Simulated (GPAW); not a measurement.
# GaP (F-43m) in GPAW: a series of runs

One crystal, GaP, is run at these levels: PBE; tasks: band structure.

All numbers are computed with GPAW 26.7.0; they aren't measurements. Logs are shortened: lines on timing, memory, paths and dates and some standing lists are left out, and cuts for length are marked. The log counts tension as positive stress, the text compression.

**Measured values to compare with.**

From “Stacking defects in GaP nanowires: Electronic structure and optical properties”, 2018, arxiv:1810.01194, for a bulk crystal of GaP at 10 K: band gap 2.34 eV (indirect).

The results are compared with them further down.

## (1) Starting point

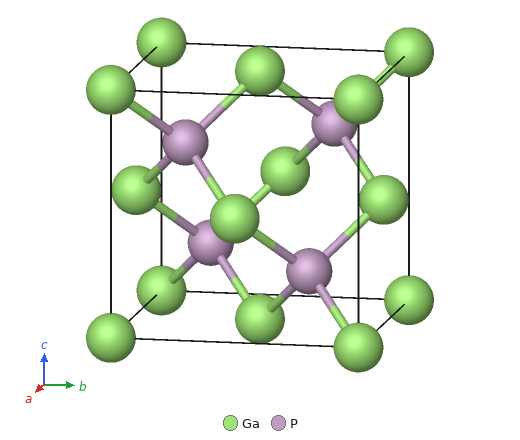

The structure, seen slightly off an axis (gallium green, phosphorus pink).

## (2) Band structure, PBE

run.py

```python
from ase import Atoms
from ase.dft.bandgap import bandgap
from ase.io import write
from ase.units import Bohr, GPa
from gpaw import GPAW, PW
from gpaw.elf import elf_from_dft_calculation

atoms = Atoms(['Ga', 'P'],
              cell=[[0.0, 2.72525, 2.72525],
                    [2.72525, 0.0, 2.72525],
                    [2.72525, 2.72525, 0.0]],
              scaled_positions=[[0.0, 0.0, 0.0],
                                [0.75, 0.75, 0.75]],
              pbc=True)

calc = GPAW(mode=PW(600),
            xc='PBE',
            kpts={'size': (8, 8, 8), 'gamma': True},
            occupations={'name': 'fermi-dirac', 'width': 0.05},
            nbands=11,
            convergence={'density': 1e-05, 'energy': 1e-05},
            maxiter=150,
            txt='gpaw.txt')
atoms.calc = calc
energy = atoms.get_potential_energy()
forces = atoms.get_forces()
stress = atoms.get_stress()
calc.write('gs.gpw')
write('result.traj', atoms)
print(f'Energy: {energy:.6f} eV')
print('Forces (eV/A):')
print(forces.round(4))
print('Stress (GPa):', (stress / GPa).round(3))
print('Fermi level:', round(calc.get_fermi_level(), 4), 'eV')
print(f'Gap: {bandgap(calc)[0]:.4f} eV, direct: {bandgap(calc, direct=True)[0]:.4f} eV')

# fields on the real-space grid
write('density.cube', atoms, data=calc.get_pseudo_density() * Bohr**3)
write('potential.cube', atoms, data=calc.get_electrostatic_potential())
write('elf.cube', atoms, data=elf_from_dft_calculation(calc).data)

path = atoms.cell.bandpath('GXWKGLUWLK,UX', npoints=80, eps=1e-4)
bs_calc = calc.fixed_density(kpts=path, symmetry='off', nbands=21,
                             convergence={'bands': 'CBM+6.0', 'eigenstates': 1e-6}, txt='bands.txt')
bs = bs_calc.band_structure()
bs.write('bs.json')
print(f'Gap on the path: {bandgap(bs_calc)[0]:.4f} eV')
```

Potentials or basis: GPAW PAW data sets (gpaw-data 1.2.1), pw.

Started as:

```bash
$ OMP_NUM_THREADS=1 python run.py
```

gpaw.txt:

```text
__  _  _
 | _ |_)|_||  |
 |__||  | ||/\| - 26.7.0

Input parameters:
  mode=PW(ecut=600.0),
  convergence={'density': 1e-05, 'energy': 1e-05},
  kpts=MonkhorstPack(size=(8, 8, 8), gamma=True),
  maxiter=150,
  nbands=11,
  occupations=Occupations(name='fermi-dirac', width=0.05),
  xc=XC(name='PBE')

Diagonalizing LCAO Hamiltonian
Converting LCAO to pw mode

                    P

       Ga

Atoms  # Å, Bohr magnetons
|   | symbol |        x |        y |        z |    initial magnetic moments |
|---|--------|----------|----------|----------|-----------------------------|
| 0 |     Ga | 0.000000 | 0.000000 | 0.000000 | ( 0.0000,  0.0000,  0.0000) |
| 1 |      P | 4.087875 | 4.087875 | 4.087875 | ( 0.0000,  0.0000,  0.0000) |

Unit cell  # Å
| periodic |        x |        y |        z |  lengths |    angles |
|----------|----------|----------|----------|----------|-----------|
|      yes | 0.000000 | 2.725250 | 2.725250 | 3.854086 | 60.000000 |
|      yes | 2.725250 | 0.000000 | 2.725250 | 3.854086 | 60.000000 |
|      yes | 2.725250 | 2.725250 | 0.000000 | 3.854086 | 60.000000 |

Number of symmetries: 24
Symmetry operations  # r_c * U_cc + t_c -> r_c
|    | kind |            matrix            |
|----|------|------------------------------|
|  0 |  E   |  1, 0, 0,  0, 1, 0,  0, 0, 1 |
|  1 |  σ   |  1, 0, 0,  0, 0, 1,  0, 1, 0 |
|  2 |  σ   |  1, 0,-1,  0, 1,-1,  0, 0,-1 |
|  3 |  C3  |  1, 0,-1,  0, 0,-1,  0, 1,-1 |
|  4 |  C3  |  1,-1, 0,  0,-1, 1,  0,-1, 0 |
|  5 |  σ   |  1,-1, 0,  0,-1, 0,  0,-1, 1 |
|  6 |  σ   |  0, 1, 0,  1, 0, 0,  0, 0, 1 |
|  7 |  C3  |  0, 1, 0,  0, 0, 1,  1, 0, 0 |
|  8 |  C2  |  0, 1,-1,  1, 0,-1,  0, 0,-1 |
|  9 |  S4  |  0, 1,-1,  0, 0,-1,  1, 0,-1 |
| 10 |  C3  |  0, 0, 1,  1, 0, 0,  0, 1, 0 |
| 11 |  σ   |  0, 0, 1,  0, 1, 0,  1, 0, 0 |
| 12 |  S4  |  0, 0,-1,  1, 0,-1,  0, 1,-1 |
| 13 |  C3  |  0, 0,-1,  0, 1,-1,  1, 0,-1 |
| 14 |  S4  |  0,-1, 1,  1,-1, 0,  0,-1, 0 |
| 15 |  C2  |  0,-1, 1,  0,-1, 0,  1,-1, 0 |
| 16 |  C3  |  0,-1, 0,  1,-1, 0,  0,-1, 1 |
| 17 |  S4  |  0,-1, 0,  0,-1, 1,  1,-1, 0 |
| 18 |  S4  | -1, 1, 0, -1, 0, 1, -1, 0, 0 |
| 19 |  C3  | -1, 1, 0, -1, 0, 0, -1, 0, 1 |
| 20 |  C3  | -1, 0, 1, -1, 1, 0, -1, 0, 0 |
| 21 |  S4  | -1, 0, 1, -1, 0, 0, -1, 1, 0 |
| 22 |  σ   | -1, 0, 0, -1, 1, 0, -1, 0, 1 |
| 23 |  C2  | -1, 0, 0, -1, 0, 1, -1, 1, 0 |

BZ-sampling:
  Number of BZ points: 512
  Number of IBZ points: 29

  Monkhorst-Pack size: [8, 8, 8]
  Monkhorst-Pack shift: [0.0625, 0.0625, 0.0625]

K-points  # in reciprocal-cell coordinates
|     |                                coordinates |     weight |
|-----|--------------------------------------------|------------|
|   0 | (  0.00000000,   0.00000000,   0.00000000) | 0.00195312 |
|   1 | (  0.12500000,   0.12500000,   0.00000000) | 0.01171875 |
|   2 | (  0.12500000,   0.12500000,   0.12500000) | 0.01562500 |
|   3 | (  0.25000000,   0.12500000,   0.12500000) | 0.02343750 |
|   4 | (  0.25000000,   0.25000000,   0.00000000) | 0.01171875 |
|   5 | (  0.25000000,   0.25000000,   0.12500000) | 0.04687500 |
|   6 | (  0.25000000,   0.25000000,   0.25000000) | 0.01562500 |
|   7 | (  0.37500000,   0.25000000,  -0.37500000) | 0.04687500 |
|   8 | (  0.37500000,   0.25000000,   0.12500000) | 0.04687500 |
|   9 | (  0.37500000,   0.25000000,   0.25000000) | 0.04687500 |
| ... |                                            |            |
|  28 | (  0.50000000,   0.50000000,   0.50000000) | 0.00781250 |

Plane wave coefficients: 1365
Cutoff: 600.0 eV

Spin-components: 1 (collinear spins)
Bands:           11
Projectors:      10
Spin-degeneracy: 2
Datatype:        complex128

Parallelization:
  kpt:    1
  domain: 1
  band:   1

Density:
  Valence electrons: 8.0
  Components: 1
  Grid points: [24 24 24]
  Charge: 0.0  # |e|

Potential:
  Grid points: [24 24 24]

species:
  Ga:
    name:    Gallium
    Z:       31.0
    valence: 3
    core:    28
    charge:  0.0  # [|e|]
    compensation charges:
      type: gauss
      rc: 0.37  # [Å]
      lmax: 2
    cutoffs:
      filter: 2.06  # [Å]
      core: 4.17  # [Å]
    projectors
    | kind |    occ | energy [eV] | rcut [Å] |
    |------|--------|-------------|----------|
    |   4s |  2.000 |      -8.945 |    1.164 |
    |   4p |  1.000 |      -2.580 |    1.164 |
    |    s |        |      18.266 |    1.164 |
    |    p |        |      24.631 |    1.164 |
    |    d |        |       0.000 |    1.164 |

    Using partial waves for Ga as LCAO basis

  P:
    name:    Phosphorus
    Z:       15.0
    valence: 5
    core:    10
    charge:  0.0  # [|e|]
    compensation charges:
      type: gauss
      rc: 0.30  # [Å]
      lmax: 2
    cutoffs:
      filter: 1.69  # [Å]
      core: 1.81  # [Å]
    projectors
    | kind |    occ | energy [eV] | rcut [Å] |
    |------|--------|-------------|----------|
    |   3s |  2.000 |     -13.968 |    0.953 |
    |   3p |  3.000 |      -5.506 |    0.953 |
    |    s |        |      13.244 |    0.953 |
    |    p |        |      21.705 |    0.953 |
    |    d |        |       0.000 |    0.953 |

    Using partial waves for P as LCAO basis

Reference energy: -62187.585188  # eV

eigensolver:
  PPCG
  Converge bands: occupied
  niter=2

density mixing:
  MSR1-Mixer
  Pratt-step length: 0.05
  Maximum mixing coefficient: 0.75
  Old densities: 10
  SVD Regularization: 0.005
  Good broyden scale: 1.0
  Trust region scale: 1.0
  Backstep threshold: 4.0
  History deletion threshold: 6.0
  Fourier metric: weight=20.0, sigma=0.015

occupation numbers:
  Fermi-Dirac:
    width: 0.0500  # eV

poisson solver:
  ecut: 4800.0  # eV

xc functional:
  name: PBE with 2 nearest neighbor stencil

convergence criteria:
- Maximum integral of absolute [dens]ity change: 1e-05 electrons / valence electron
- Maximum [total energy] change in last 3 cyles: 1e-05 eV / valence electron
- Maximum integral of absolute [eigenst]ate change: 4e-08 eV^2 / valence electron
maximum number of iterations: 150

SCF iterations
|iter     | |      energy | eigst |  dens |
|---------|-|-------------|-------|-------|
|iter:   1| |   -9.218766 | -0.28 |       |
|iter:   2| |   -9.184672 | -2.34 | -0.84 |
|iter:   3| |   -9.036027 | -1.89 | -0.87 |
|iter:   4| |   -9.037229 | -3.46 | -1.52 |
|iter:   5| |   -9.037524 | -4.34 | -2.05 |
|iter:   6| |   -9.037562 | -5.62 | -2.79 |
|iter:   7| |   -9.037562c| -7.21 | -3.80 |
|iter:   8| |   -9.037562c| -7.58c| -4.36 |
|iter:   9| |   -9.037562c| -8.64c| -5.35c|

Converged in 9 steps
Energy contributions relative to reference atoms: (reference = -62187.585188)

Energy contributions:
  Kinetic:          24.590039
  Coulomb:         -21.584473
  Zero:              0.014661
  External:          0.000000
  Xc:              -12.057789
  Entropy:          -0.000000
  Spinorbit:         0.000000
  ----------------------------
  Free energy:      -9.037562
  Extrapolated:     -9.037562

dipole moment: (-10.829216, -10.829216, -10.829216)  # |e|*Ang

Fermi level: 5.757
Eigenvalues  # (at kpt = [0.000, 0.000, 0.000])
| band index |      eig [eV] | occ [0-2] |
|------------|---------------|-----------|
|          0 |        -7.509 |     2.000 |
|          1 |         4.954 |     2.000 |
|          2 |         4.954 |     2.000 |
|          3 |         4.954 |     2.000 |
|          4 |         6.848 |     0.000 |
|          5 |         8.885 |     0.000 |
|          6 |         8.885 |     0.000 |
|          7 |         8.885 |     0.000 |
|          8 |        13.831 |     0.000 |
|          9 |        14.653 |     0.000 |
|         10 |        14.653 |     0.000 |

Gap: 1.668 eV
Transition (v -> c):
  (s=0, k=0, n=3, [0.00, 0.00, 0.00]) -> (s=0, k=24, n=4, [0.50, 0.50, 0.00])
Direct/indirect transitions are different
Direct gap: 1.895 eV
Transition at: (s=0, k=0, n=3, [0.00, 0.00, 0.00])

Forces  # eV/Ang
|       x |        y |        z |
|---------|----------|----------|
| 0.00000 |  0.00000 | -0.00000 |  # Ga   0
| 0.00000 | -0.00000 | -0.00000 |  # P    1

Stress tensor  # eV/Ang^3
|         x |         y |         z |
|-----------|-----------|-----------|
| -0.028378 |  0.000000 | -0.000000 |
|  0.000000 | -0.028378 | -0.000000 |
| -0.000000 | -0.000000 | -0.028378 |

# Writing to gs.gpw (mode='')
```

bands.txt:

```text
Diagonalizing LCAO Hamiltonian
Converting LCAO to pw mode
convergence criteria:
- Maximum integral of absolute [eigenst]ate change: 1e-06 eV^2 / valence electron
maximum number of iterations: 150

SCF iterations
|iter     | |      energy | eigst |  dens |
|---------|-|-------------|-------|-------|
|iter:   1| |             | +0.74 |       |
[... 84 lines left out ...]
         [0.40277778, 0.40277778, 0.69444444],
         [0.38888889, 0.38888889, 0.72222222],
         [0.375     , 0.375     , 0.75      ],
         [0.625     , 0.25      , 0.625     ],
         [0.59375   , 0.1875    , 0.59375   ],
         [0.5625    , 0.125     , 0.5625    ],
         [0.53125   , 0.0625    , 0.53125   ],
         [0.5       , 0.        , 0.5       ]])),
  maxiter=150,
  nbands=21,
  occupations=Occupations(name='fermi-dirac', width=0.05),
  symmetry=Symmetry(point_group=False, time_reversal=False),
  xc=XC(name='PBE')
```

It took 38 s on 1 thread of Intel Xeon Platinum 8375C at 2.90GHz (Ice Lake), shared host; peak memory 0.22 GiB.

Results:

```yaml
Free_energy: -9.0376 eV
Pressure: 4.5 GPa
Band_gap_on_the_k_mesh: 1.67 eV, indirect (least direct gap 1.89 eV)
Band_gap_along_the_path: 1.62 eV, indirect (least direct gap 1.89 eV)
```

Levels at the corners of the path, in eV from the valence-band top:
```tsv
point	band 2	band 3	band 4	band 5	band 6	band 7
Γ	0.00	0.00	0.00	1.89	3.93	3.93
X	-6.72	-2.66	-2.66	1.67	1.85	10.64
W	-6.49	-3.59	-3.40	4.73	4.92	6.16
K	-6.50	-3.93	-2.24	2.22	4.84	8.28
Γ	0.00	0.00	0.00	1.89	3.93	3.93
L	-6.60	-1.11	-1.11	1.73	4.75	4.75
U	-6.50	-3.93	-2.24	2.22	4.84	8.28
W	-6.49	-3.59	-3.40	4.73	4.92	6.16
L	-6.60	-1.11	-1.11	1.73	4.75	4.75
K	-6.50	-3.93	-2.24	2.22	4.84	8.28
U	-6.50	-3.93	-2.24	2.22	4.84	8.28
X	-6.72	-2.66	-2.66	1.67	1.85	10.64
```

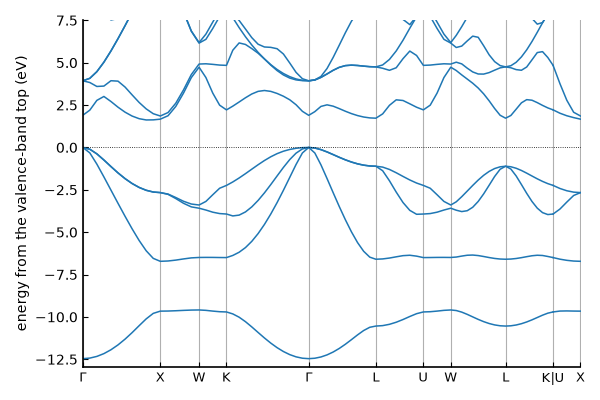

Bands along the path.

The maps below are laid out on the conventional cell.

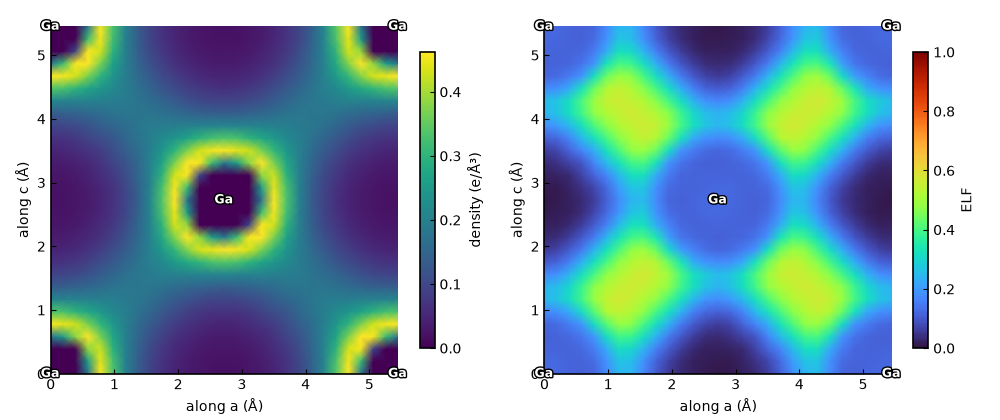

Density (left) and ELF (right) in the ac plane at y = 0.000 (fractional), which holds Ga. Only atoms in the plane are labelled. Both are smooth PAW fields of the valence electrons: close to the nuclei they are not physical.

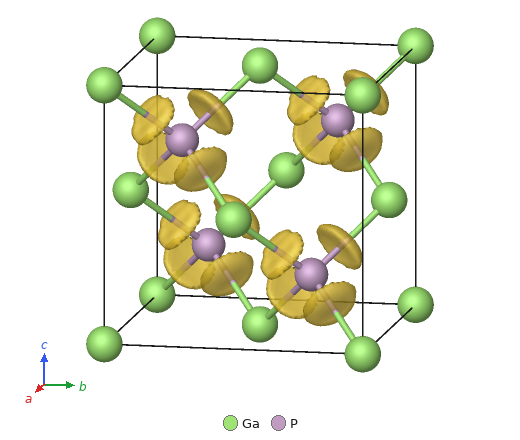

Surface of ELF = 0.80, just under the lower of the main maxima, in one cell; it is cut at the cell's faces.

The highest ELF values outside the cores: 0.86 on the P–Ga line, 1.0 Å from P.

## (3) Band structure, PBE, spin-orbit coupling, no magnetisation

Edit run.py of step 2 so:

```diff
@@ -1 +1,2 @@
+import numpy as np
 from ase import Atoms
@@ -3,5 +4,5 @@
 from ase.io import write
-from ase.units import Bohr, GPa
+from ase.units import GPa
 from gpaw import GPAW, PW
-from gpaw.elf import elf_from_dft_calculation
+from gpaw.spinorbit import soc_eigenstates
 
@@ -36,7 +37,2 @@
 
-# fields on the real-space grid
-write('density.cube', atoms, data=calc.get_pseudo_density() * Bohr**3)
-write('potential.cube', atoms, data=calc.get_electrostatic_potential())
-write('elf.cube', atoms, data=elf_from_dft_calculation(calc).data)
-
 path = atoms.cell.bandpath('GXWKGLUWLK,UX', npoints=80, eps=1e-4)
@@ -47 +43,7 @@
 print(f'Gap on the path: {bandgap(bs_calc)[0]:.4f} eV')
+
+soc = soc_eigenstates(bs_calc, theta=0, phi=0)
+np.savetxt('soc_bands.dat', soc.eigenvalues(), fmt='%.4f')
+mesh = soc_eigenstates('gs.gpw', theta=0, phi=0)
+np.savetxt('soc_mesh.dat', mesh.eigenvalues(), fmt='%.4f')
+print('Fermi level with spin-orbit coupling:', round(mesh.fermi_level, 4), 'eV')
```

Potentials or basis: GPAW PAW data sets (gpaw-data 1.2.1), pw.

Started as:

```bash
$ OMP_NUM_THREADS=1 python run.py
```

Wall time 27 s (1 thread of Intel Xeon Platinum 8375C at 2.90GHz (Ice Lake), shared host); peak memory 0.25 GiB.

The run converged. Its results:

```yaml
Free_energy: -9.0376 eV
Pressure: 4.5 GPa
Band_gap_on_the_k_mesh: 1.64 eV, indirect (least direct gap 1.86 eV)
Band_gap_along_the_path: 1.59 eV, indirect (least direct gap 1.86 eV)
```

Levels at the corners of the path, in eV from the valence-band top:
```tsv
point	band 6	band 7	band 8	band 9	band 10	band 11
Γ	0.00	0.00	0.00	1.86	1.86	3.79
X	-2.71	-2.68	-2.68	1.64	1.64	1.82
W	-3.61	-3.45	-3.40	4.70	4.70	4.88
K	-3.95	-2.27	-2.27	2.18	2.19	4.81
Γ	0.00	0.00	0.00	1.86	1.86	3.79
L	-1.18	-1.10	-1.10	1.70	1.70	4.69
U	-3.95	-2.27	-2.27	2.18	2.19	4.81
W	-3.61	-3.45	-3.40	4.70	4.70	4.88
L	-1.18	-1.10	-1.10	1.70	1.70	4.69
K	-3.95	-2.27	-2.27	2.18	2.19	4.81
U	-3.95	-2.27	-2.27	2.18	2.19	4.81
X	-2.71	-2.68	-2.68	1.64	1.64	1.82
```

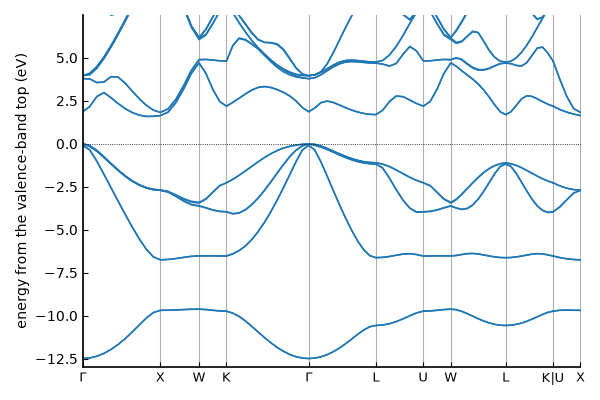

Bands along the path.

Caveat: spin-orbit coupling was added after a scalar SCF, so levels and gaps hold it while energy, forces, pressure and moments don't; this program's spin-orbit splittings come out too wide for heavy elements.

## (4) Against experiment

Step 2. Measured gap of GaP: 2.34 eV (indirect; 10 K; quoted in “Stacking defects in GaP nanowires: Electronic structure and optical properties”, 2018, arxiv:1810.01194). This calculation gives 1.62 eV (-0.72 eV). Spin-orbit coupling on Ga is left out. The value is that of PBE, without temperature or zero-point motion. Semilocal functionals fall short of measured gaps as a rule.

Step 3. A measured gap of GaP is 2.34 eV (indirect; 10 K; quoted in “Stacking defects in GaP nanowires: Electronic structure and optical properties”, 2018, arxiv:1810.01194); the calculated 1.59 eV misses it by -0.75 eV. The value is that of PBE, without temperature or zero-point motion. Semilocal functionals fall short of measured gaps as a rule.
